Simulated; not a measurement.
TiGeSb: several calculations on one system

**1. Relaxation**

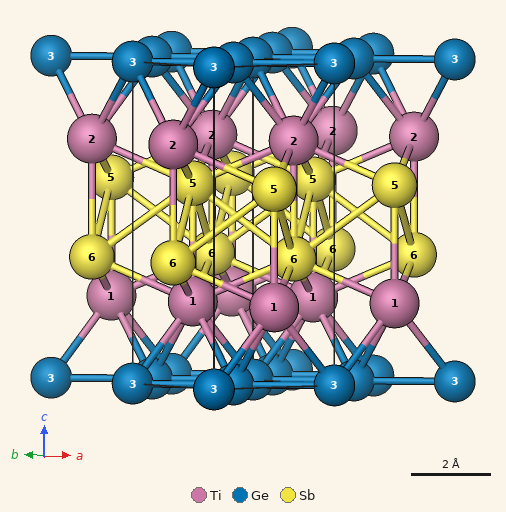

A crystal of TiGeSb (set up in P4/nmm), before the relaxation. The picture is a ball-and-stick view of the cell of the calculation, repeated 2 × 2 × 1 with one cell outlined, seen from a free direction.

The calculation used DFT PBEsol, scalar-relativistic, plane waves, PAW.

The input:
```yaml
crystal:
  lattice:
    - [3.7022, 0.0, 0.0]
    - [0.0, 3.7022, 0.0]
    - [0.0, 0.0, 8.2137]
  atoms:
    - { symbol: Ti, position: [0.5, 0.0, 0.24875] }
    - { symbol: Ti, position: [0.0, 0.5, 0.75125] }
    - { symbol: Ge, position: [0.0, 0.0, 0.0] }
    - { symbol: Ge, position: [0.5, 0.5, 0.0] }
    - { symbol: Sb, position: [0.5, 0.0, 0.61556] }
    - { symbol: Sb, position: [0.0, 0.5, 0.38444] }
basis:
  ecutwfc: 420
kpoints:
  mp_grid: { grid: [10, 10, 6] }
hamiltonian:
  xc: pbesol
scf:
  occupations: { method: gaussian, width: 0.1 }
output:
  forces: true
  stress: true
  eigenvalues: true
  write_density: true
  write_potential: true
  elf: true
  volumetric_format: npy
relax:
  adjacent_minimum: "off"
  f_tol: 0.005
  max_steps: 80
  cell: { stress_tol: 0.05 }
```

Launched with:
```bash
dft run input.yaml --threads 1 --pin off --max-ram 2560MiB --backend cpu --events-out ev --progress --plain --runs-dir out
```

**Predict the outcome.**

After 4 accepted moves (5 points after the start) the energy has fallen by 3.7 meV per atom. Largest force component: 0.12 eV/Å at the start, 0.0014 eV/Å at the end. Pressure: −2.49 GPa at the start and 0.00 GPa at the end. The SCF was repeated once at an unchanged geometry on a basis and grid sized afresh for the cell, which shifted the energy by 0.1 meV per atom at most. The largest moves relative to the cell, 0.009 Å, are those of Ti1 and Ti2. Ti1 goes along −c. Largest moves by element: Ti 0.009 Å, Sb 0.005 Å. Ge stays in place. The volume changes by −2.3 %, with a = b 3.702 → 3.674 Å (−0.8 %), c 8.214 → 8.146 Å (−0.8 %). Among the contacts that change: Ti1–Ge3 2.757 → 2.728 Å, Ti1–Sb6 2.845 → 2.825 Å, Ge3–Ge4 2.618 → 2.598 Å, Sb5–Sb6 3.234 → 3.215 Å. The space group stays P4/nmm (No. 129).

**2. Relaxation**

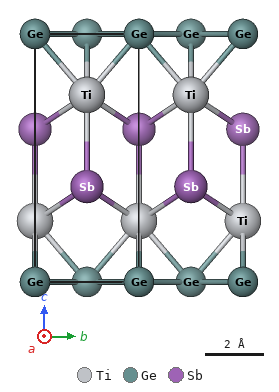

Solid TiGeSb (set up in P4/nmm), before the relaxation. The picture is a ball-and-stick view of the cell of the calculation, repeated 1 × 2 × 1 with one cell outlined, seen along the a axis.

Case: uniaxial strain along c of +6.0 %; a, b and atoms relaxed.

The calculation used DFT PBEsol, scalar-relativistic, plane waves, PAW.

The input:
```yaml
crystal:
  lattice:
    - [3.6192232866, 0.0, 0.0]
    - [0.0, 3.6192232866, 0.0]
    - [0.0, 0.0, 8.6344928401]
  atoms:
    - { symbol: Ti, position: [0.5, 0.0, 0.2457225717] }
    - { symbol: Ti, position: [0.0, 0.5, 0.7542774283] }
    - { symbol: Ge, position: [0.0, 0.0, 0.0] }
    - { symbol: Ge, position: [0.5, 0.5, 0.0] }
    - { symbol: Sb, position: [0.5, 0.0, 0.6153437866] }
    - { symbol: Sb, position: [0.0, 0.5, 0.3846562134] }
basis:
  ecutwfc: 420
kpoints:
  mp_grid: { grid: [10, 10, 6] }
hamiltonian:
  xc: pbesol
scf:
  occupations: { method: gaussian, width: 0.1 }
output:
  forces: true
  stress: true
  eigenvalues: true
relax:
  adjacent_minimum: "off"
  f_tol: 0.008
  max_steps: 40
  cell: { stress_tol: 0.015, fix: [c, angles] }
```

Launched with:
```bash
dft run input.yaml --threads 1 --pin off --max-ram 2560MiB --backend cpu --events-out ev --progress --plain --runs-dir out
```

Question: What does the optimiser find from here?

Answer: After 3 accepted moves (4 points after the start) the energy has fallen by 1.2 meV per atom. Largest force component: 0.12 eV/Å at the start, 0.0034 eV/Å at the end. Pressure: −2.28 GPa at the start and −3.36 GPa at the end. At 1 point the geometry stayed and the basis and grid were re-selected for the new cell (energy shift of less than 0.05 meV per atom at most each time). The largest moves relative to the cell, 0.011 Å, are those of Ti1 and Ti2. Ti2 goes along +c. Largest moves by element: Ti 0.011 Å, Sb 0.002 Å. Ge stays in place. The drawn cell changes as follows: a = b 3.619 → 3.638 Å (+0.5 %), c unchanged at 8.634 Å; the volume changes by +1.1 %. Some distances before and after: Ti1–Sb6 2.826 → 2.843 Å, Ge3–Ge4 2.559 → 2.573 Å, Ti1–Sb5 3.191 → 3.204 Å. The space group stays P4/nmm (No. 129).

**3. A change**

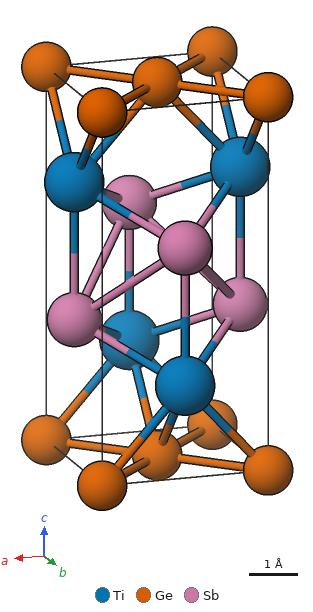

Reference structure: a crystal of TiGeSb (set up in P4/nmm). The picture is a ball-and-stick view of the cell of the calculation, seen from a free direction.

Level of theory: DFT PBEsol, scalar-relativistic, plane waves, PAW. Settings: plane-wave cutoff 420 eV; k-point mesh 10 × 10 × 6; occupations gaussian; smearing width 0.1 eV; no spin polarisation.

The variant: Uniaxial strain along c, −6.0 %, is applied. The a and b axes and the atoms are relaxed.

**What is the effect?**

Cell: a = b 3.674 → 3.725 Å (+1.4 %), c 8.146 → 7.657 Å (−6.0 %). Volume −3.4 %. The largest moves relative to the cell, 0.035 Å, are those of Sb atoms. Largest moves by element: Sb 0.035 Å, Ti 0.017 Å. Ge stays in place. Some distances before and after: Sb–Ti 3.002 → 2.840 Å, Ge–Ti 2.728 → 2.670 Å, Ge–Ge 2.598 → 2.634 Å, Sb–Ti 2.825 → 2.814 Å. The space group stays P4/nmm (No. 129). The energy rises by 47.4 meV per atom. The pressure goes from 0.0 to 4.7 GPa. The principal stresses (compression positive) are 14.0 GPa along c and none across it.

Drawn alike, the variant:

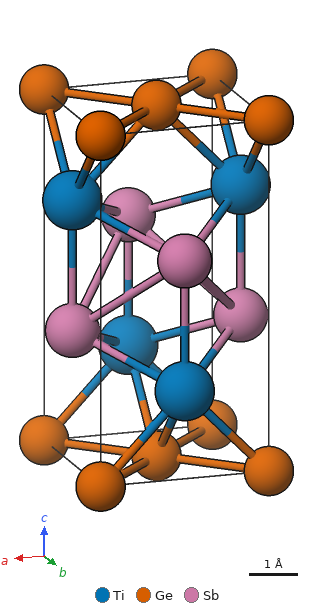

Wall times with 6 atoms in the input, where recorded: PBEsol single point, 31 s on one thread of Arm Neoverse V1; PBEsol cell relaxation (3 runs), 2.2 to 3.3 min each on one thread of Arm Neoverse V2. Each time covers all that its run computed. The hosts were shared, so the times are rough. The program was a development build.
